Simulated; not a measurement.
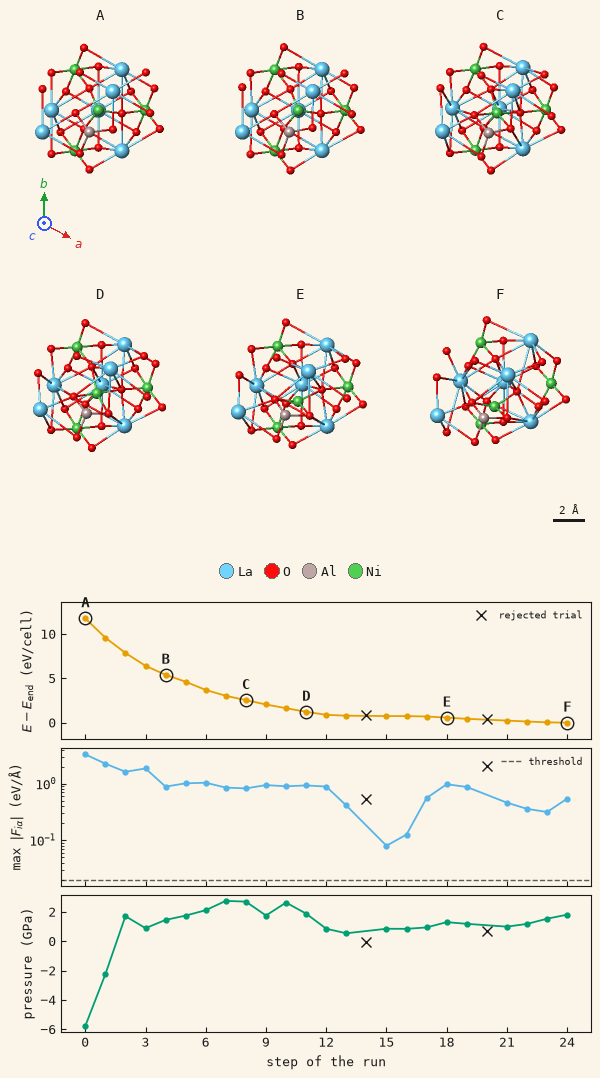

Frames of a relaxation of an interface cell of composition La2AlNiO6, marked on the history of the run. Style: ball-and-stick. Shown: the atoms within 5.0 Å of the atom that moves most (axes of the cell of the calculation), along the c axis.

Case: film shifted by (0, 0) in the plane.

These are results of DFT LDA, scalar-relativistic, plane waves, PAW, not measurements.

Input
```yaml
crystal:
  lattice:
    - [5.3018603078, 0.0, 0.0]
    - [-2.6509301539, 4.5915457138, 0.0]
    - [0.0, 0.0, 21.0037173525]
  atoms:
    - { symbol: La, position: [0.6666666667, 0.3333333333, 0.0238053099] }
    - { symbol: O, position: [0.6666666667, 0.8644168926, 0.0238053099] }
    - { symbol: O, position: [0.1355831074, 0.8022497741, 0.0238053099] }
    - { symbol: O, position: [0.1977502259, 0.3333333333, 0.0238053099] }
    - { symbol: Al, position: [0.3333333333, 0.6666666667, 0.0751233669] }
    - { symbol: La, position: [0.0, 1.0, 0.126441424] }
    - { symbol: O, position: [0.0, 0.4689164407, 0.126441424] }
    - { symbol: O, position: [0.4689164407, 1.0, 0.126441424] }
    - { symbol: O, position: [0.5310835593, 0.5310835593, 0.126441424] }
    - { symbol: Al, position: [-0.3333333333, 0.3333333333, 0.1777594811] }
    - { symbol: La, position: [0.3333333333, 0.6666666667, 0.2290775382] }
    - { symbol: O, position: [0.3333333333, 1.1977502259, 0.2290775382] }
    - { symbol: O, position: [-0.1977502259, 1.1355831074, 0.2290775382] }
    - { symbol: O, position: [-0.1355831074, 0.6666666667, 0.2290775382] }
    - { symbol: Al, position: [0.0, 1.0, 0.2803955953] }
    - { symbol: La, position: [-0.3333333333, 1.3333333333, 0.3317136523] }
    - { symbol: O, position: [-0.3333333333, 0.8022497741, 0.3317136523] }
    - { symbol: O, position: [0.1355831074, 1.3333333333, 0.3317136523] }
    - { symbol: O, position: [0.1977502259, 0.8644168926, 0.3317136523] }
    - { symbol: Al, position: [-0.6666666667, 0.6666666667, 0.3830317094] }
    - { symbol: O, position: [-0.6666666667, 0.6666666667, 0.5201502943] }
    - { symbol: La, position: [-0.2054079891, 0.6663399186, 0.5202762059] }
    - { symbol: O, position: [-0.7439379448, 1.1278099629, 0.5202762059] }
    - { symbol: O, position: [-0.205081241, 1.205081241, 0.5204021176] }
    - { symbol: Ni, position: [-0.538755639, 0.9995399902, 0.5716003382] }
    - { symbol: O, position: [-0.8724300369, 0.7939987395, 0.6227985589] }
    - { symbol: La, position: [-0.8721032888, 1.3327400619, 0.6229244706] }
    - { symbol: O, position: [-0.3335733331, 0.8712700176, 0.6229244706] }
    - { symbol: O, position: [-0.4108446112, 1.3324133138, 0.6230503822] }
    - { symbol: Ni, position: [-1.2053033605, 0.6660877117, 0.6742486029] }
    - { symbol: O, position: [-0.9997621097, 0.9997621097, 0.7254468235] }
    - { symbol: La, position: [-0.5385034321, 0.9994353616, 0.7255727352] }
    - { symbol: O, position: [-1.0770333878, 1.4609054059, 0.7255727352] }
    - { symbol: O, position: [-0.538176684, 1.538176684, 0.7256986468] }
    - { symbol: Ni, position: [-0.871851082, 1.3326354332, 0.7768968675] }
    - { symbol: O, position: [-1.2055254799, 1.1270941825, 0.8280950881] }
    - { symbol: La, position: [-1.2051987318, 1.6658355049, 0.8282209998] }
    - { symbol: O, position: [-0.6666687761, 1.2043654606, 0.8282209998] }
    - { symbol: O, position: [-0.7439400542, 1.6655087568, 0.8283469114] }
    - { symbol: Ni, position: [-1.5383988035, 0.9991831547, 0.8795451321] }
basis:
  ecutwfc: 420
kpoints:
  mp_grid: { grid: [9, 9, 2] }
hamiltonian:
  xc: lda
scf:
  occupations: { method: gaussian, width: 0.1 }
output:
  forces: true
  stress: true
  eigenvalues: true
  populations: true
relax:
  adjacent_minimum: "off"
  f_tol: 0.02
  max_steps: 70
  cell: { fix: [a, b, gamma, alpha, beta], stress_tol: 0.15 }
```

Launched with:
```bash
dft run input.yaml --threads 8 --pin off --max-ram 20480MiB --backend cpu --events-out ev --progress --plain --runs-dir out
```

> Describe the path.

The run was cut off at its time limit before the relaxation converged, so the last structure is only a point on the way. After 22 accepted moves (24 points after the start) the energy has fallen by 11.767 eV per cell of the calculation. Largest force component: 3.3 eV/Å at the start, 0.54 eV/Å at the end. Pressure: −5.78 GPa at the start and 1.81 GPa at the end. The line search rejected the trial steps at points 14, 20 of the run, counted from 0. Ni40 moves most relative to the cell: 1.37 Å in a general direction near [0 −3 1]. By element the largest moves are Ni 1.37 Å, O 1.22 Å, La 1.13 Å, Al 0.91 Å. Cell: a = b unchanged at 5.302 Å, c 21.004 → 17.954 Å (−14.5 %). Volume −14.5 %. Among the contacts that change: O4–La37 5.138 → 3.072 Å, La1–O36 4.392 → 2.365 Å, O3–La37 4.400 → 2.525 Å, La37–Ni40 3.245 → 5.002 Å. New near contacts form: La1–O36 (4.39 → 2.36 Å), La1–O38 (4.39 → 3.16 Å), O2–La37 (4.38 → 2.81 Å), O2–Ni40 (3.41 → 1.81 Å). Near contacts open: Ni35–O36 (1.88 → 3.06 Å), O38–Ni40 (1.88 → 3.40 Å). Among the angles between lasting bonds that change: Ni35–O39–Ni40 167.5° → 112.1°, La32–O39–Ni40 89.2° → 128.8°, La37–O39–La37 179.9° → 144.8°. From step 0 to 4: O21 moves most (0.60 Å), volume −8.5 %, energy −6.369 eV per cell of the calculation. From step 4 to 8: O and La and Ni atoms move most (0.49 Å), volume −6.7 %, energy −2.860 eV per cell of the calculation. From step 8 to 11: O23 moves most (0.50 Å), volume −1.2 %, energy −1.309 eV per cell of the calculation. From step 11 to 18: Ni40 moves most (0.53 Å), volume +0.7 %, energy −0.659 eV per cell of the calculation. From step 18 to 24: O and La atoms move most (0.48 Å), volume +0.7 %, energy −0.571 eV per cell of the calculation.

```
step  E − E(0), meV/atom  largest force component, eV/Å  pressure, GPa  volume, Å³/atom      note
   0                0.00                         3.2795          -5.78           12.783          
   1              -54.60                         2.2485          -2.25           12.507          
   2              -97.59                         1.6140           1.71           12.145          
   3             -133.83                         1.8475           0.89           11.925          
   4             -159.23                         0.8814           1.45           11.695          
   5             -178.75                         1.0097           1.75           11.438          
   6             -201.89                         1.0337           2.12           11.182          
   7             -218.35                         0.8486           2.75           11.004          
   8             -230.71                         0.8202           2.70           10.913          
   9             -242.89                         0.9396           1.75           10.875          
  10             -253.38                         0.8941           2.64           10.786          
  11             -263.44                         0.9260           1.88           10.782          
  12             -272.05                         0.8845           0.85           10.799          
  13             -274.46                         0.4095           0.54           10.821          
  14             -272.95                         0.5257          -0.08           10.884  rejected
  15             -275.46                         0.0794           0.85           10.816          
  16             -275.60                         0.1253           0.85           10.818          
  17             -276.76                         0.5543           0.94           10.834          
  18             -279.92                         0.9727           1.30           10.853          
  19             -283.31                         0.8708           1.19           10.886          
  20             -282.51                         2.0026           0.72           10.898  rejected
  21             -288.27                         0.4590           1.00           10.891          
  22             -290.91                         0.3570           1.18           10.899          
  23             -293.23                         0.3138           1.54           10.916          
  24             -294.19                         0.5404           1.81           10.927
```

Run time: the LDA cell relaxation behind this (40 atoms in its input) was stopped at its time limit after 53 min of wall time on 8 threads of AMD EPYC 9R45 (Zen 5), with a peak memory of 8.5 GiB. The host was shared, and the program was a development build.
